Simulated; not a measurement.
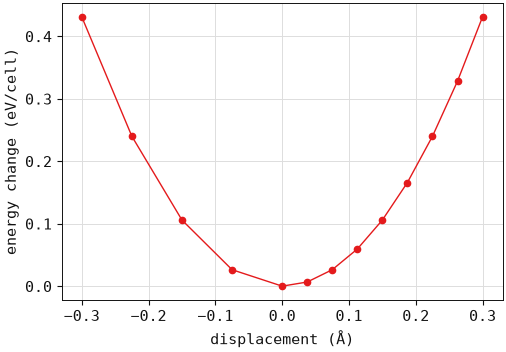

The figure shows the energy change against displacement for ScAl₃, space group Pm-3m (No. 221).

Structure:
```xyz
4
Lattice="4.1053 0.0000 0.0000 0.0000 4.1053 0.0000 0.0000 0.0000 4.1053" Properties=species:S:1:pos:R:3 pbc="T T T"
Sc    0.0000    0.0000    0.0000
Al    2.0527    0.0000    2.0527
Al    0.0000    2.0527    2.0527
Al    2.0527    2.0527    0.0000
```

How it was computed, with an electronic-structure code: all atoms of one element of a crystal moved along a line, all else fixed, by plane-wave density functional theory with PAW datasets, free energies less that of the undisturbed cell, pressure positive in compression; scalar-relativistic. Level: PBE, no spin polarisation.

| setting | value |
| --- | --- |
| wave cutoff | 420 eV |
| k mesh | 12×12×12 |
| occupations | Gaussian |
| smearing width | 0.15 eV |
| k shift | (0, 0, 0) (mesh steps) |
| start | relaxed |
| moved element | Al |
| direction | (0.7071, 0.7071, 0) (Cartesian unit vector) |

The points at displacement −0.225, −0.075, 0.15 and 0.3 follow from computed ones by symmetry.

From this curve and the settings, what does the calculation give for the force along the direction (sum over moved atoms) and pressure at the same points?

The force along the direction (sum over moved atoms) falls from 2.94 eV/Å at displacement −0.3000 Å to −2.94 eV/Å at 0.3000 Å, and changes sign near 0.000 Å. The pressure goes from 2.280 GPa at displacement −0.3000 Å to 2.280 GPa at 0.3000 Å, not monotonically, with a low of 0.042 GPa at 0.0000 Å.

```csv
displacement (Å),force along the direction (sum over moved atoms) (eV/Å),pressure (GPa)
-0.3000,2.94,2.280
-0.2250,2.16,1.301
-0.1500,1.42,0.601
-0.0750,0.70,0.182
0.0000,0.00,0.042
0.0375,-0.35,0.077
0.0750,-0.70,0.182
0.1125,-1.06,0.357
0.1500,-1.42,0.601
0.1875,-1.79,0.916
0.2250,-2.16,1.301
0.2625,-2.55,1.756
0.3000,-2.94,2.280
```

Timing: 9 of the runs behind this (PBE single point; inputs of 4 atoms) took 4.2 to 38 s of wall time each (median 26 s), on one thread of Arm Neoverse V2. Launch command: `dft run input.yaml --threads 1 --pin off --max-ram 2560MiB --backend cpu --events-out ev --progress --plain --runs-dir out`. The hosts were shared, and the program was a development build.
